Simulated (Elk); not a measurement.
System: SnS₂ (space group P-3m1).

How it was computed, with Elk 11.2.3 (patched build): all-electron LAPW DFT, no spin polarisation; energies at scaled volumes of the given cell, shape and fractions fixed, counted from the fit's minimum, third-order Birch-Murnaghan fit. All runs: no spin polarisation.

k mesh 8×8×5; occupations Fermi–Dirac; smearing width 0.05 eV; potentials APW+lo converged.

Predict the energy against volume, with one curve for each functional. The cases: LDA; PBE.

The fitted equilibrium volumes, smallest first, are LDA 22.254, PBE 23.650 Å³/atom. The fitted bulk moduli, smallest first, are PBE 71.8, LDA 85.2 GPa.

LDA:
| volume (Å³/atom) | energy (meV/atom) |
| --- | --- |
| 21.09 | 18.06 |
| 21.53 | 6.58 |
| 21.98 | 0.89 |
| 22.43 | 0.37 |
| 22.88 | 4.45 |
| 23.33 | 12.62 |
| 23.78 | 24.44 |

PBE:
| volume (Å³/atom) | energy (meV/atom) |
| --- | --- |
| 21.09 | 77.50 |
| 21.53 | 50.68 |
| 21.98 | 30.24 |
| 22.43 | 15.54 |
| 22.88 | 5.97 |
| 23.33 | 1.00 |
| 23.78 | 0.15 |

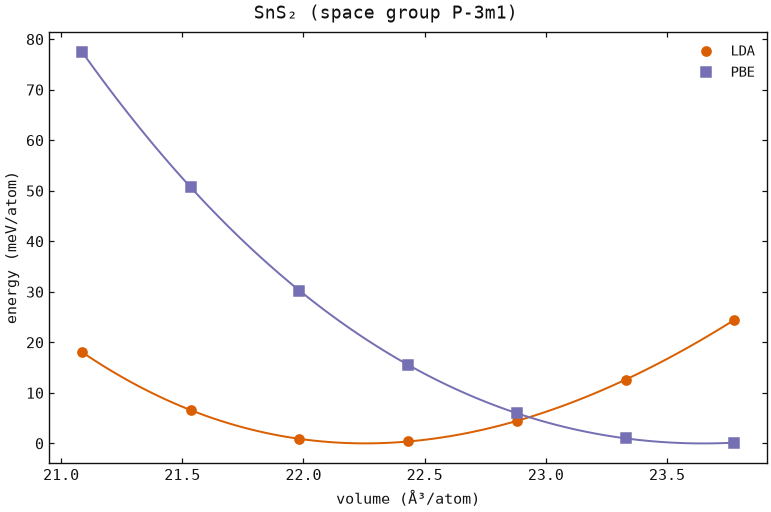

Note: the atomic fractions, and in a volume scan the shape, are frozen while scaling, which makes layered, chain and framework solids too stiff.

Wall-clock times with 3 atoms in the input: LDA equation of state, 6.7 min on 4 threads of Intel Xeon Platinum 8559C (Emerald Rapids); PBE equation of state, 23 min on 4 threads of Intel Xeon at 2.5 GHz (Skylake/Cascade Lake). Launch command: `OMP_NUM_THREADS=4 elk`. This isn't a like-for-like benchmark. The hosts were shared, so the times are rough.
